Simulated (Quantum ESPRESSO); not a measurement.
**Energy of GeSi along an even scaling of the cell**

System: GeSi (P6₃mc, 4 atoms in the cell).
Method: Kohn-Sham DFT of a periodic cell, r2SCAN, SG15 PBE 1.2, no spin polarisation (Quantum ESPRESSO 7.5).

The 7 runs differ only in the geometry, by an even scaling of the cell at fixed fractional positions. The structure derives from a Materials Project entry.

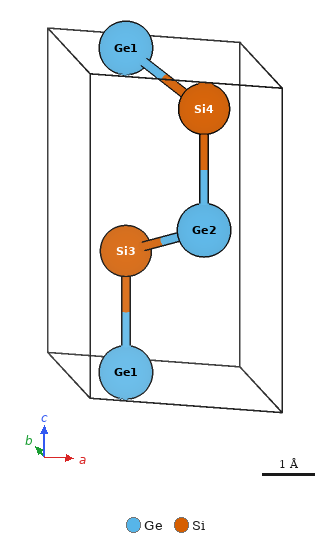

Figure 1. The structure of run 4 (ball-and-stick view of the cell of the calculation, seen slightly off an axis; atoms are numbered from 1 in the order of the input). An atom can appear more than once, as a periodic image.

### Input of run 4
```
&CONTROL
  calculation = 'scf'
  prefix = 'pwscf'
  outdir = './tmp'
  pseudo_dir = './pseudo'
  tstress = .true.
  disk_io = 'nowf'
/
&SYSTEM
  ibrav = 0
  nat = 4
  ntyp = 2
  ecutwfc = 70
  nbnd = 26
  input_dft = 'r2scan'
  occupations = 'smearing'
  smearing = 'fd'
  degauss = 0.00367493
  nosym = .true.
  nr1 = 48
  nr2 = 48
  nr3 = 72
/
&ELECTRONS
  conv_thr = 1d-08
  electron_maxstep = 120
  mixing_beta = 0.5
/
ATOMIC_SPECIES
Ge    72.6300 Ge_ONCV_PBE-1.2.upf
Si    28.0850 Si_ONCV_PBE-1.2.upf
CELL_PARAMETERS angstrom
   3.9044512986    0.0000000000    0.0000000000
  -1.9522256493    3.3813540124    0.0000000000
   0.0000000000    0.0000000000    6.4507830000
ATOMIC_POSITIONS crystal
Ge     0.3333333333    0.6666666667    0.0003920000
Ge     0.6666666667    0.3333333333    0.5003920000
Si     0.3333333333    0.6666666667    0.3746070000
Si     0.6666666667    0.3333333333    0.8746070000
K_POINTS automatic
7 7 3 0 0 0
```

Command:
```bash
OMP_NUM_THREADS=1 mpirun -n 2 pw.x -nk 2 -in pw.in > pw.out
```

Lattice vectors (Å) and fractional positions of run 4:
```
   3.904451    0.000000    0.000000
  -1.952226    3.381354    0.000000
   0.000000    0.000000    6.450783
Ge  0.333333  0.666667  0.000392
Ge  0.666667  0.333333  0.500392
Si  0.333333  0.666667  0.374607
Si  0.666667  0.333333  0.874607
```

Run 5 differs from it as follows:
```diff
-   3.9044512986    0.0000000000    0.0000000000
-  -1.9522256493    3.3813540124    0.0000000000
-   0.0000000000    0.0000000000    6.4507830000
+   3.9303093455    0.0000000000    0.0000000000
+  -1.9651546728    3.4037477379    0.0000000000
+   0.0000000000    0.0000000000    6.4935046622
```

### Results, with one run withheld

| run | volume per atom (Å³) | free energy per atom, from the lowest run given (meV) | pressure (GPa) | gap on the mesh (eV) |
| --- | --- | --- | --- | --- |
| 1 | 20.014 | 13.31 | 4.56 | 0.65 |
| 2 | 20.440 | 3.99 | 2.45 | 0.67 |
| 3 | 20.866 | 0.00 | 0.55 | 0.66 |
| 4 | 21.291 | 0.76 | −1.13 | 0.61 |
| 5 | 21.717 | ? | ? | ? |
| 6 | 22.143 | 14.55 | −3.98 | 0.49 |
| 7 | 22.569 | 26.70 | −5.17 | 0.44 |

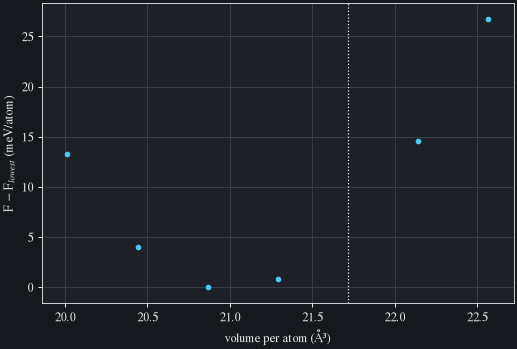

Figure 2. Free energy per atom of the runs given; the dotted line marks run 5.

Estimate the energy of run 5 from the others.

A cubic polynomial in V^(−2/3) (the Birch–Murnaghan form), fitted to the 6 runs given, misses them by under 0.01 meV per atom. With x = V^(−2/3) − 0.13060 Å⁻², it reads F = 0.17115 − 1096.8 x + 7.2128e+05 x² + 1.8353e+06 x³ (meV per atom). At run 5 it gives 5.76 meV per atom, and the run itself gives 5.77. The slope of the fit gives a pressure −dF/dV of −2.62 GPa there, and the run prints −2.64 GPa. The fit has its minimum at 21.005 Å³ per atom, where V d²F/dV² gives 84.9 GPa. Cell shape and fractional positions are held, so this is the stiffness under even scaling; the relaxed bulk modulus wasn't computed. The gap on the mesh lies between 0.44 eV (run 7) and 0.67 eV (run 2); run 5 has 0.55 eV. These are gaps of this functional on this mesh, which can miss the band edges; they aren't the measured gap.

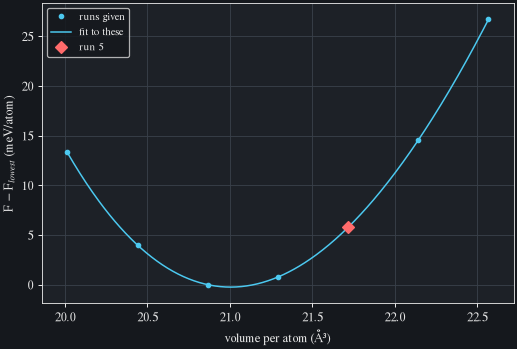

Figure 3. The fit and the withheld run.

### Some lines of the output (run 5)
```
[...]
     total energy              =    -296.82279956 Ry
     total energy              =    -297.10165531 Ry
     total energy              =    -297.12092526 Ry
     total energy              =    -297.12268123 Ry
     total energy              =    -297.12312795 Ry
     total energy              =    -297.12320809 Ry
     total energy              =    -297.12321247 Ry
     total energy              =    -297.12321292 Ry
     total energy              =    -297.12321305 Ry
     the Fermi energy is     8.8162 ev
!    total energy              =    -297.12321308 Ry
     The total energy is F=E-TS. E is the sum of the following terms:
     Computing stress (Cartesian axis) and pressure
          total   stress  (Ry/bohr**3)                   (kbar)     P=      -26.40
```

Notes: Further notes kept with the run: potentials made for another functional. Points of doubt noted for this run: potentials made for another functional.

Cost: 7 timed runs behind this (r2SCAN single point; inputs of 4 atoms) took 3.4 to 4 min of wall time each (median 3.5 min), on 2 MPI ranks of Intel Xeon 6975P-C (Granite Rapids). The hosts were shared, so the times are rough.
